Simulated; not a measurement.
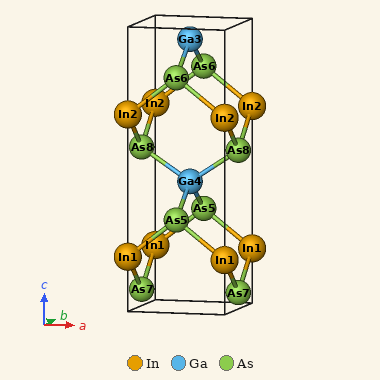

The system is InGaAs2 (P-4m2, No. 115; 8 atoms in the cell); the picture shows the reference structure. Rigid slide and opening across a plane, one cut a cell; the plane is (0 0 1) of the conventional cell, and the faces at the cut hold Ga and As. Coordinates scanned: (1) slide along a1 + 0 a2 (4.209 Å); (2) opening across the cut. Nothing is relaxed (rigid halves). The grid has 6 × 5 points; 17 points were computed and 9 follow by symmetry. At 4 points there is no value (left out of the scan, as a rule where atoms come close). Points are written as (first, second). All energies are given in J/m² relative to the lowest grid point. The calculation used DFT PBE, scalar-relativistic, plane waves, PAW. Settings: cutoff 420 eV, k-mesh 9×9×4 in the order of the run's cell vectors, gaussian smearing 0.15 eV, no spin polarisation.

Its coordinates:

```yaml
crystal:
  lattice:
    - [-4.20933, 0.00000, 0.00000]
    - [0.00000, -4.20933, 0.00000]
    - [0.00000, 0.00000, 12.00024]
  atoms:
    - { symbol: In, position: [0.00000, 0.00000, 0.19230] }
    - { symbol: In, position: [0.00000, 0.00000, 0.69230] }
    - { symbol: Ga, position: [0.50000, 0.50000, 0.94230] }
    - { symbol: Ga, position: [0.50000, 0.50000, 0.44230] }
    - { symbol: As, position: [0.50000, 0.00000, 0.32693] }
    - { symbol: As, position: [0.50000, 0.00000, 0.82693] }
    - { symbol: As, position: [0.00000, 0.50000, 0.05767] }
    - { symbol: As, position: [0.00000, 0.50000, 0.55767] }
```

Range: slide along a1 + 0 a2 (4.209 Å) from 0.000 to 0.833; opening across the cut from −0.25 to 2.20 Å.

> What will the energy surface look like?

The lowest grid point is at (0.000, 0.00 Å). The highest grid point, (0.333, 0.00 Å), lies 10.19 J/m² above the lowest.

| second ↓, first → | 0/6 | 1/6 | 2/6 | 3/6 | 4/6 | 5/6 |
| --- | --- | --- | --- | --- | --- | --- |
| 2.20 | 2.51 | 2.49 | 2.46 | 2.45 | 2.46 | 2.49 |
| 1.00 | 1.35 | 1.29 | 1.24 | 1.26 | 1.24 | 1.29 |
| 0.40 | 0.33 | 0.72 | 2.39 | 4.01 | 2.39 | 0.72 |
| 0.00 | 0.00 | 1.72 | 10.19 | – | 10.19 | 1.72 |
| −0.25 | 0.16 | 3.64 | – | – | – | 3.64 |

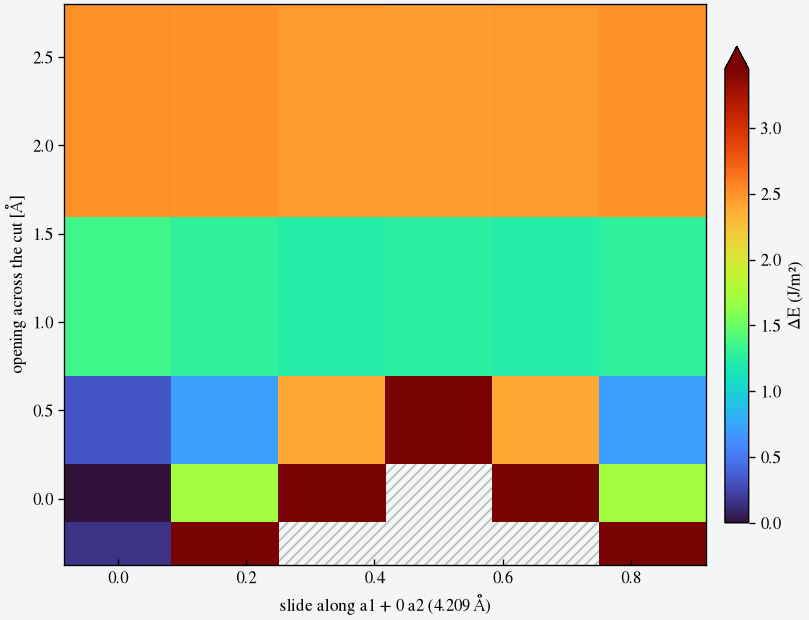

Drawn: one coloured cell a grid point, one colour for all values above the top of the scale, hatched blanks where no value was computed.

Each point was launched as `dft run input.yaml --threads 2 --pin off --max-ram 4096MiB --backend cpu --events-out ev --progress --plain --runs-dir out`. The whole map (17 points run) took 38 min on 2 threads of Arm Neoverse N1 (shared host).

PAW datasets: the set soft_1.
